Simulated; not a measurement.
# Geometry relaxation, with input and output: Ge8BH5 (part 1 of 4)

- system: Ge8BH5 (slab, 28 atoms in the cell)
- method: DFT PBE+D3(BJ), scalar-relativistic, plane waves, PAW, no spin polarisation

The structure derives from an entry of the Crystallography Open Database. The input holds or restrains some coordinates. Forces given for the steps count only the free coordinates. It belongs to a series of runs on one base structure; here: 1 B2H6 a cell, flat, over a hollow Ge-Ge site.

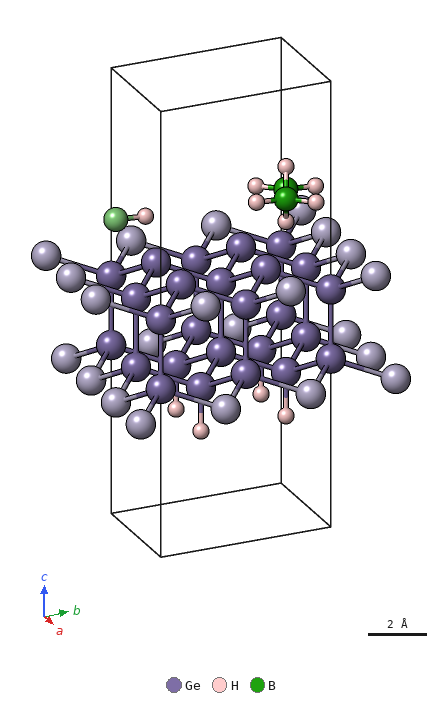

Fig. 1: The starting structure (ball-and-stick view of the cell of the calculation, with the vacuum cut short, seen slightly off an axis; neighbours outside the cell are drawn fainter). An atom can appear more than once, as a periodic image.

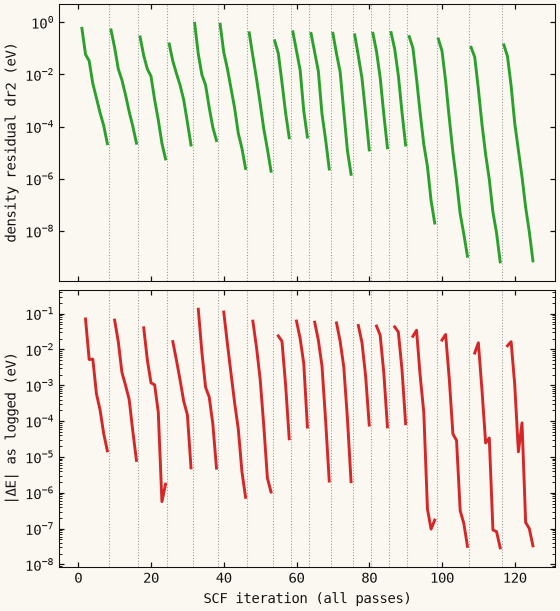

Fig. 2: Convergence of the self-consistent field: density residual dr2 and size of the energy change against the SCF iteration. The dotted lines part the SCF passes of the relaxation: geometry steps, rejected trials and re-solves on a re-selected basis. The 18 passes take 5 to 9 iterations each, 125 in all.

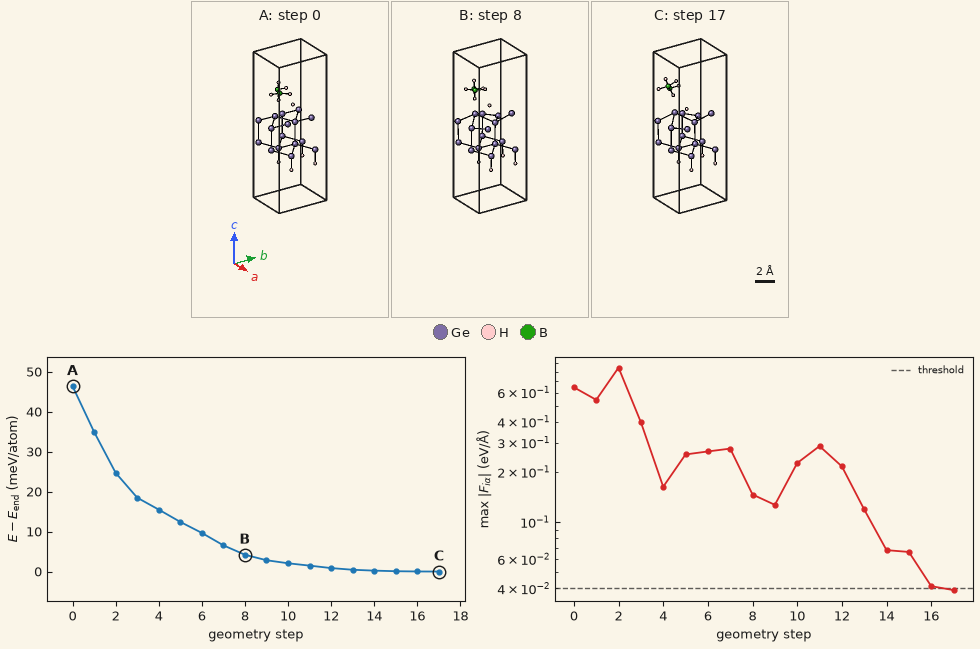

Fig. 3: Frames of the restrained relaxation (ball-and-stick view of the cell of the calculation, with the vacuum cut short (origin shifted), seen slightly off an axis) above the curves, on which the letters mark them (the first geometry is step 0 here and step 1 in the log).

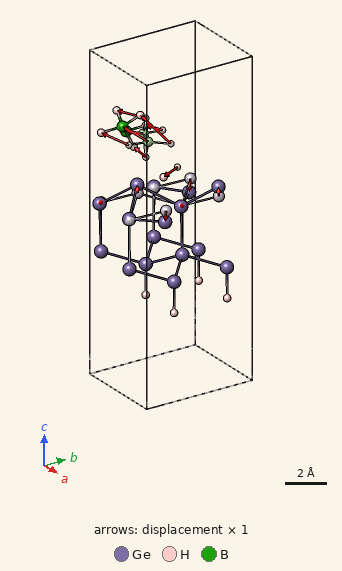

Fig. 4: Start (faint) and end (solid) with the displacements as red arrows, at true length (ball-and-stick view of the cell of the calculation, with the vacuum cut short (origin shifted), seen slightly off an axis). After 17 geometry steps the energy has fallen by 46.4 meV per atom. The largest force component goes from 0.64 to 0.039 eV/Å. The atom that moves furthest is H28 (2.06 Å). Largest moves by element: H 2.06 Å, B 1.48 Å, Ge 0.67 Å. The cell doesn't change. Among the contacts that change: Ge11–Ge16 2.467 → 2.545 Å, Ge10–Ge13 2.467 → 2.537 Å, Ge9–Ge13 2.467 → 2.522 Å, B22–H23 1.317 → 1.363 Å. Among the angles that change: Ge8–Ge10–Ge14 109.4° → 87.1°, Ge5–Ge11–Ge15 109.4° → 89.8°, Ge6–Ge12–Ge14 109.4° → 91.4°. (Atoms are counted from 1 in the order of the input.)

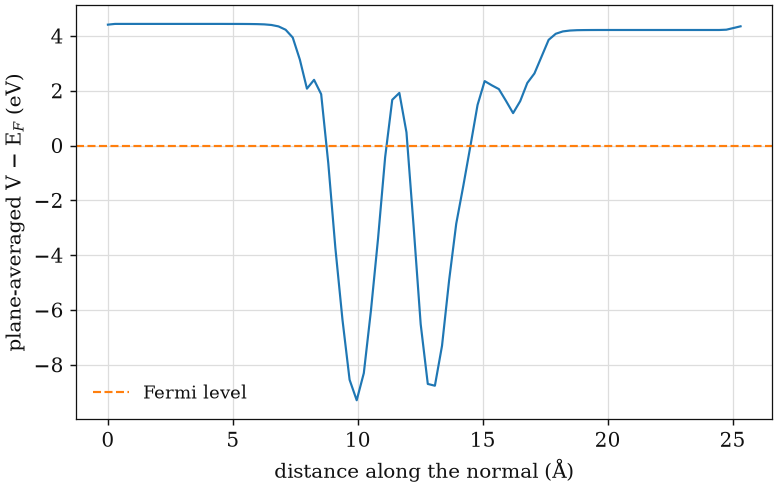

Fig. 5: Plane average of the electrostatic potential energy of an electron across the cell, from the Fermi level. The vacuum level lies 4.22 eV above the Fermi level on the upper side and 4.44 eV on the lower.

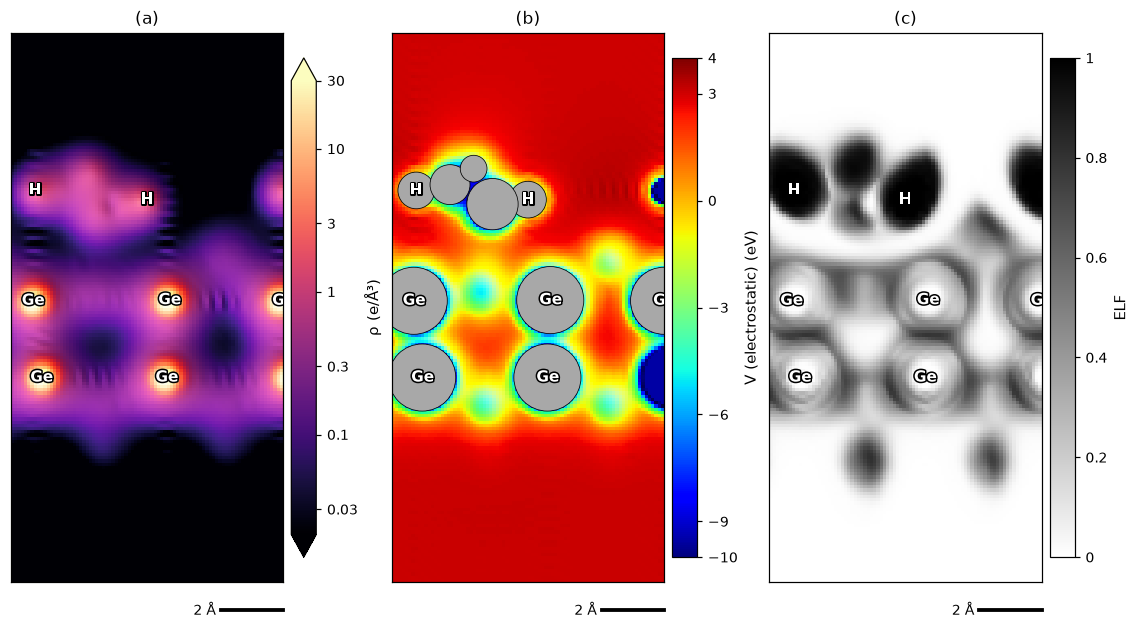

Fig. 6: (a) valence electron density; (b) electrostatic potential energy of an electron; (c) electron localisation function on the (100) plane of the calculation cell, a cut from vacuum to vacuum. Grey discs, where drawn, cover atomic cores. The section cuts through Ge and H sites. Ge–Ge (2.49 Å): ρ is about 0.46 e/Å³ halfway; the ELF peaks at about 0.75 between the atoms, which marks a shared electron pair. The density dies away to nearly zero in the vacuum. The strong features right at Ge lie inside the PAW spheres (semicore, d or f shells) and say nothing about bonding. In a PAW calculation such maps are meaningful between the atoms, not at the nuclei.

These pictures come from the run below.

## Input
```yaml
crystal:
  lattice:
    - [8.0601468099, 0.0, 0.0]
    - [-4.0300734049, 6.9802918956, 0.0]
    - [0.0, 0.0, 25.603176445]
  atoms:
    - { symbol: Ge, position: [0.6666666667, 0.3333333333, 0.37221944] }
    - { symbol: Ge, position: [0.6666666667, 0.8333333333, 0.37221944] }
    - { symbol: Ge, position: [0.1666666667, 0.3333333333, 0.37221944] }
    - { symbol: Ge, position: [0.1666666667, 0.8333333333, 0.37221944] }
    - { symbol: Ge, position: [0.5, 0.5, 0.4043496444] }
    - { symbol: Ge, position: [0.5, 0.0, 0.4043496444] }
    - { symbol: Ge, position: [0.0, 0.5, 0.4043496444] }
    - { symbol: Ge, position: [0.0, 0.0, 0.4043496444] }
    - { symbol: Ge, position: [0.0, 0.5, 0.5006695538] }
    - { symbol: Ge, position: [0.0, 0.0, 0.5006695538] }
    - { symbol: Ge, position: [0.5, 0.5, 0.5006695538] }
    - { symbol: Ge, position: [0.5, 0.0, 0.5006695538] }
    - { symbol: Ge, position: [0.8333333333, 0.6666666667, 0.5326375205] }
    - { symbol: Ge, position: [0.8333333333, 0.1666666667, 0.5326375205] }
    - { symbol: Ge, position: [0.3333333333, 0.6666666667, 0.5326375205] }
    - { symbol: Ge, position: [0.3333333333, 0.1666666667, 0.5326375205] }
    - { symbol: H, position: [0.6666666667, 0.3333333333, 0.3112460566] }
    - { symbol: H, position: [0.6666666667, 0.8333333333, 0.3112460566] }
    - { symbol: H, position: [0.1666666667, 0.3333333333, 0.3112460566] }
    - { symbol: H, position: [0.1666666667, 0.8333333333, 0.3112460566] }
    - { symbol: B, position: [0.5731948464, 0.8598647812, 0.6201266648] }
    - { symbol: B, position: [0.760138487, 0.8068018855, 0.6201266648] }
    - { symbol: H, position: [0.6666666667, 0.8333333333, 0.6584031655] }
    - { symbol: H, position: [0.6666666667, 0.8333333333, 0.5818501642] }
    - { symbol: H, position: [0.4116061751, 0.7317038136, 0.6201266648] }
    - { symbol: H, position: [0.6115806334, 1.0230066267, 0.6201266648] }
    - { symbol: H, position: [0.7217527, 0.64366004, 0.6201266648] }
    - { symbol: H, position: [0.9217271583, 0.934962853, 0.6201266648] }
basis:
  ecutwfc: 420
kpoints:
  mp_grid: { grid: [3, 3, 1] }
hamiltonian:
  xc: pbe
  dispersion: d3bj
scf:
  occupations: { method: gaussian, width: 0.1 }
output:
  forces: true
  eigenvalues: true
  write_density: true
  write_potential: true
  elf: true
  volumetric_format: npy
relax:
  adjacent_minimum: "off"
  f_tol: 0.04
  max_steps: 100
  constraints: [{ sites: [0, 1, 2, 3, 4, 5, 6, 7] }]
efield:
  axis: 3
  dipole_correction: true
  ramp_width: 0.04
```

Launched with:
```bash
dft run input.yaml --threads 4 --pin off --max-ram 10240MiB --backend cpu --events-out ev --progress --plain --runs-dir out
```

## The program's output
```
Engine: dft, aarch64-unknown-linux-gnu
Pseudopotentials: kind: paw
Pseudopotential: Ge, paw, valence charge 14, recommended cutoff 420 eV (normal), Ge.paw
Pseudopotential: H, paw, valence charge 1, recommended cutoff 420 eV (normal), H.paw
Pseudopotential: B, paw, valence charge 3, recommended cutoff 420 eV (normal), B.paw
Functional definition: PBE
  parameter kappa = 0.804
  parameter beta = 0.06672455060314922
  exchange = pbe_x(kappa = kappa, mu = beta*pi^2/3)
  correlation = pbe_c(beta = beta)
Crystal: 28 atoms, lattice volume = 1440.490 Å³
Basis set: ecut = 420 eV, 28303 PW (Γ), exchange–correlation on 108×108×360 points (8 copies of the dense FFT grid, shifted against one another)
Bands: 148, of which v1, the nominal top of the filled ones, is band 120 counted from 1 (119 counted from 0)
Symmetry: 1 space group operations
Space group: P1 (ITA 1), of the structure as read, at distance tolerance 1.1e-4 Å
k-points: 5 of 9 (time reversal used)
Non-local potential: Ge, projectors of the file, l = 0: 2, l = 1: 2, l = 2: 3, l = 3: 1
Non-local potential: H, projectors of the file, l = 0: 2, l = 1: 1
Non-local potential: B, projectors of the file, l = 0: 2, l = 1: 2, l = 2: 1
PAW form: soft (Blöchl's): semilocal exchange-correlation on the pseudo side does not see the compensation charge
PAW one-centre angular grid: Ge, 590 points (default); XC on 64 Gauss nodes
PAW one-centre angular grid: H, 110 points (default); XC on 64 Gauss nodes
PAW one-centre angular grid: B, 110 points (default); XC on 64 Gauss nodes
Initial density: superposition of atomic densities (neutral atoms: chi_scale 0, normalization atom), corrected by the library's trained network
Initial wavefunctions: pseudopotential atomic-orbital guess
Functional: x = pbe(κ = 0.804, μ = 0.2195149727645171), c = pbe(β = 0.06672455060314922)
SCF iter   1: F=—  HF=-69188.692614 eV  |F-HF|=—  |Δ(HF+E_count)|=         —  Δρ=2.88e-3  dr2=5.84e-1  ethr=1.77e-3  p=-0.007 e·Å  D=-8.89e-4 V/Å  ΔV_dip=0.02 eV  dr2_dipole=5.22e-2  V_vac-E_F(+/−)=4.47/4.45 eV  ⟨swp⟩=6.2  Hψ=2849  notcnv=0  defer=35
efield: sawtooth ramp at fractional position 0.9648 (placed from the atoms, in the widest stretch of the axis that holds none; the zero of the levels goes with the place), width 0.0400; the density the first Hamiltonian is built on has a dipole p = -0.007 e·Å; the dipole correction subtracts the counter field D = -8.89e-4 V/Å, which shifts the + side's vacuum level by +0.02 eV against the − side's; the planar-averaged density in the ramp window peaks in size at 2.0e-5 e/Å³
preconditioner: auto → LDOS  [metal: Δε(μ)=0.044 eV  Ē_g=21.399 eV  σ=0.100 eV  W_gap=0.23  n_scr=214 (ndim 8)  ℏωp=15.2 eV  f_vac=0.658  D(μ)=11.14/eV (n_scr^D=50)  β→1.0]
SCF iter   2: F=—  HF=-69188.621565 eV  |F-HF|=—  |Δ(HF+E_count)|=   7.10e-2  Δρ=1.36e-3  dr2=5.83e-2  ethr=2.44e-4  p=0.021 e·Å  D=2.62e-3 V/Å  ΔV_dip=-0.07 eV  dr2_dipole=6.98e-3  V_vac-E_F(+/−)=4.34/4.41 eV  ⟨swp⟩=2.0  Hψ=1097  notcnv=0  defer=98
SCF iter   3: F=—  HF=-69188.616317 eV  |F-HF|=—  |Δ(HF+E_count)|=   5.25e-3  Δρ=7.43e-4  dr2=3.30e-2  ethr=2.43e-5  p=0.048 e·Å  D=6.05e-3 V/Å  ΔV_dip=-0.15 eV  dr2_dipole=3.80e-3  V_vac-E_F(+/−)=4.28/4.44 eV  ⟨swp⟩=2.2  Hψ=1231  notcnv=0  defer=98
SCF iter   4: F=—  HF=-69188.610945 eV  |F-HF|=—  |Δ(HF+E_count)|=   5.37e-3  Δρ=2.99e-4  dr2=4.48e-3  ethr=1.38e-5  p=0.061 e·Å  D=7.69e-3 V/Å  ΔV_dip=-0.20 eV  dr2_dipole=6.63e-4  V_vac-E_F(+/−)=4.24/4.44 eV  ⟨swp⟩=2.0  Hψ=952  notcnv=0  defer=92
SCF iter   5: F=—  HF=-69188.610366 eV  |F-HF|=—  |Δ(HF+E_count)|=   5.79e-4  Δρ=1.83e-4  dr2=1.24e-3  ethr=1.87e-6  p=0.069 e·Å  D=8.71e-3 V/Å  ΔV_dip=-0.22 eV  dr2_dipole=9.41e-5  V_vac-E_F(+/−)=4.23/4.45 eV  ⟨swp⟩=2.0  Hψ=1245  notcnv=0  defer=89
SCF iter   6: F=—  HF=-69188.610162 eV  |F-HF|=—  |Δ(HF+E_count)|=   2.04e-4  Δρ=1.01e-4  dr2=3.36e-4  ethr=5.17e-7  p=0.074 e·Å  D=9.35e-3 V/Å  ΔV_dip=-0.24 eV  dr2_dipole=6.80e-6  V_vac-E_F(+/−)=4.21/4.45 eV  ⟨swp⟩=2.0  Hψ=981  notcnv=0  defer=89
SCF iter   7: F=—  HF=-69188.610117 eV  |F-HF|=—  |Δ(HF+E_count)|=   4.43e-5  Δρ=5.41e-5  dr2=1.09e-4  ethr=1.40e-7  p=0.076 e·Å  D=9.51e-3 V/Å  ΔV_dip=-0.24 eV  dr2_dipole=3.28e-9  V_vac-E_F(+/−)=4.21/4.45 eV  ⟨swp⟩=2.0  Hψ=891  notcnv=0  defer=89
SCF iter   8: F=-69188.610092 eV  HF=-69188.610103 eV  |F-HF|=1.05e-5  |Δ(HF+E_count)|=   1.48e-5  Δρ=2.54e-5  dr2=2.23e-5  ethr=1.67e-8  p=0.076 e·Å  D=9.54e-3 V/Å  ΔV_dip=-0.24 eV  dr2_dipole=1.11e-7  V_vac-E_F(+/−)=4.21/4.45 eV  ⟨swp⟩=18.8  Hψ=6374  notcnv=0
SCF 1 converged in 8 iterations: F = -69188.610092 eV  dr2 = 2.23e-5
  greatest PAW one-centre occupation: 0.998 electrons in one spin orbital (limit 2), on the Ge atom at site 14 (counted from 0), in its partial waves of l = 2
relax step   1: F+E_penalty+E_count = -69188.61009217 eV  Δ(F+E_penalty+E_count) = +0.000e0 eV  max|allowed force component| = 6.446e-1 eV/Å  Δτ_max = 0.0000 Å  (8 SCF iters, dr2 threshold 4.00e-5 eV, accepted)
Initial density: handed on by an earlier stage of this run
Initial wavefunctions: those handed on with the density
iter 1 solved again at ethr=2.06e-4 eV; its pass at ethr=3.10e-3 eV (dr2=4.93e-1 eV) is discarded
```

The PBE+D3(BJ) relaxation behind this (28 atoms in its input) took 18 min of wall time on 4 threads of Arm Neoverse V1, with a peak memory of 4.1 GiB. The host was shared, so the time is rough. The program was a development build.
